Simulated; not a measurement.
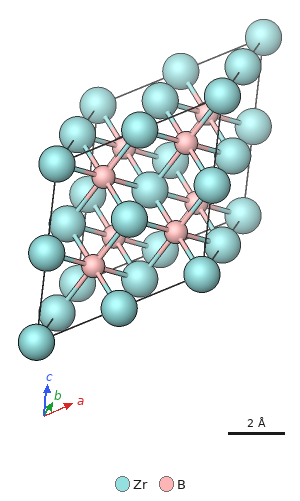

Starting frame of a dynamics run of a 16-atom cell of ZrB (set up in Fm-3m). The picture is a ball-and-stick view of the reduced simulation cell, seen slightly off an axis. Bonds to atoms that aren't drawn are left out. Lengths and directions refer to the drawn axes.

The calculation used DFT PBEsol, scalar-relativistic, plane waves, PAW.

Input file:
```yaml
crystal:
  lattice:
    - [-4.6807955995, 4.6807955995, 0.0]
    - [-4.6807955995, 0.0, 4.6807955995]
    - [0.0, 4.6807955995, 4.6807955995]
  atoms:
    - { symbol: Zr, position: [0.0, 0.0, 0.0] }
    - { symbol: Zr, position: [0.5, 0.0, 0.0] }
    - { symbol: Zr, position: [0.0, 0.5, 0.0] }
    - { symbol: Zr, position: [0.0, 0.0, 0.5] }
    - { symbol: Zr, position: [0.5, 0.5, 0.0] }
    - { symbol: Zr, position: [0.5, 0.0, 0.5] }
    - { symbol: Zr, position: [0.0, 0.5, 0.5] }
    - { symbol: Zr, position: [0.5, 0.5, 0.5] }
    - { symbol: B, position: [0.75, 0.75, 0.75] }
    - { symbol: B, position: [0.25, 0.75, 0.75] }
    - { symbol: B, position: [0.75, 0.25, 0.75] }
    - { symbol: B, position: [0.75, 0.75, 0.25] }
    - { symbol: B, position: [0.25, 0.25, 0.75] }
    - { symbol: B, position: [0.25, 0.75, 0.25] }
    - { symbol: B, position: [0.75, 0.25, 0.25] }
    - { symbol: B, position: [0.25, 0.25, 0.25] }
basis:
  ecutwfc: 420
kpoints:
  mp_grid: { grid: [2, 2, 2], shift: [0.5, 0.5, 0.5] }
hamiltonian:
  xc: pbesol
scf:
  occupations: { method: fermi_dirac, width: 0.0689 }
  lower_state_search: "off"
  convergence: { dr2_threshold: 1.0e-07 }
output:
  forces: true
  stress: true
md:
  timestep: 1.5
  n_steps: 54
  ensemble: nve
  temperature: 800.0
  initial_velocities: maxwell_boltzmann
  seed: 33324
```

Launched with:
```bash
dft run input.yaml --threads 4 --pin off --max-ram 5120MiB --backend cpu --events-out ev --progress --plain --runs-dir out
```

What does the trajectory do?

The mean temperature in the second half is 369 K (standard deviation 136 K). The first frame carries almost no forces, so kinetic energy first flows into potential energy: the temperature drops from 800 to 257 K within 16.5 fs, and without a thermostat its mean stays below the start. The potential energy in the second half lies on average 52.4 meV per atom above the first frame. The mean pressure there is 24.6 GPa. In the second half of the run the atoms are, in the root-mean-square, this far from where they began (common drift taken out): B 0.14 Å, Zr 0.10 Å. The run lasts only 81 fs, too short to tell vibration from diffusion.

Along the run (each row but the first and the last is the mean over the interval that it begins):

```tsv
time (fs)	potential energy (meV/atom)	T (K)	p (GPa)
0.0	0.0	800	25.0
13.5	58.1	322	25.1
27.0	51.3	378	25.0
40.5	74.2	190	25.2
54.0	37.9	488	24.4
67.5	45.5	426	24.4
81.0	48.8	399	24.5
```

The paths of the atoms, magnified 3 times:

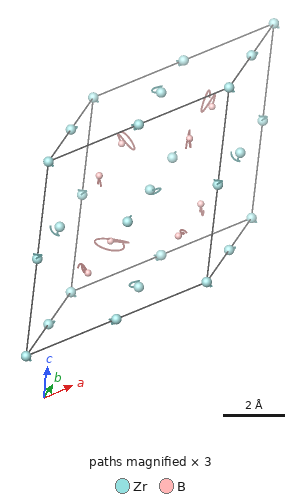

Limits of the set-up: the k-point mesh may be coarse for a cell with partly filled bands.

The run took of the order of 6 core-minutes on a shared host.
